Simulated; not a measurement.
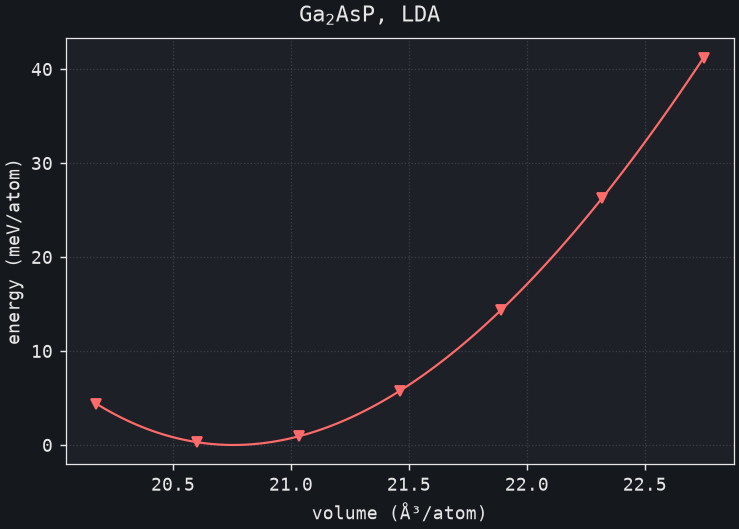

Plotted: energy against volume for Ga₂AsP, space group R3m (No. 160).

Structure:
```yaml
crystal:
  lattice:
    - [1.96511, 1.13456, 6.41726]
    - [-1.96511, 1.13456, 6.41726]
    - [0.00000, -2.26911, 6.41726]
  atoms:
    - { symbol: As, position: [0.87507, 0.87507, 0.87507] }
    - { symbol: Ga, position: [0.49751, 0.49751, 0.49751] }
    - { symbol: Ga, position: [0.00244, 0.00244, 0.00244] }
    - { symbol: P, position: [0.37498, 0.37498, 0.37498] }
```

Method: plane-wave DFT, no spin polarisation; energies at scaled volumes of the given cell, shape and fractions fixed, counted from the fit's minimum, third-order Birch-Murnaghan fit. Level: LDA.

k mesh 8×8×8; occupations Fermi–Dirac; smearing width 0.05 eV; potentials built-in PAW; wave cutoff 420 eV; density cutoff 1680 eV.

This calculation gives: equilibrium volume 20.76 Å³/atom and bulk modulus 82.0 GPa.

Now the level changes from LDA to r2SCAN. The second calculation uses wave cutoff 500.0 eV. What happens?

The equilibrium volume rises from 20.76 to 21.47 Å³/atom (+3.4 %) and the bulk modulus falls from 82.0 to 79.7 GPa (−2.8 %).

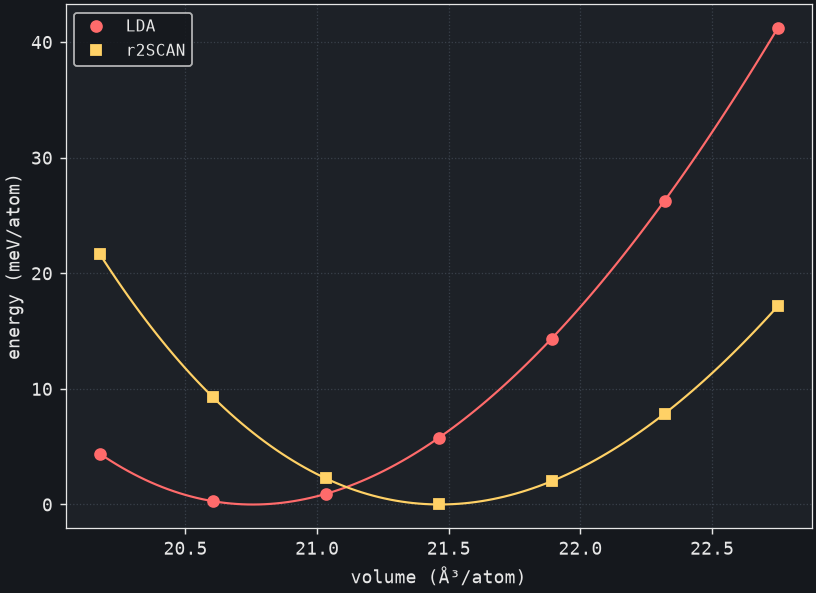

The two results together.

For both, limits of the calculation: the atomic fractions, and in a volume scan the shape, are frozen while scaling, which makes layered, chain and framework solids too stiff.

V0 and the bulk modulus come from third-order Birch–Murnaghan fits.

Wall-clock times with 4 atoms in the input: LDA single point (7 runs), 6.3 to 10 s each; r2SCAN single point (7 runs), 7.6 to 13 s each; LDA equation of state, 56 s; r2SCAN equation of state, 67 s. They ran on 2 threads of Intel Xeon 6975P-C (Granite Rapids) or Intel Xeon Platinum 8375C (Ice Lake). The times give a sense of scale, and aren't a controlled comparison. The hosts were shared, so the times are rough. The program was a development build.
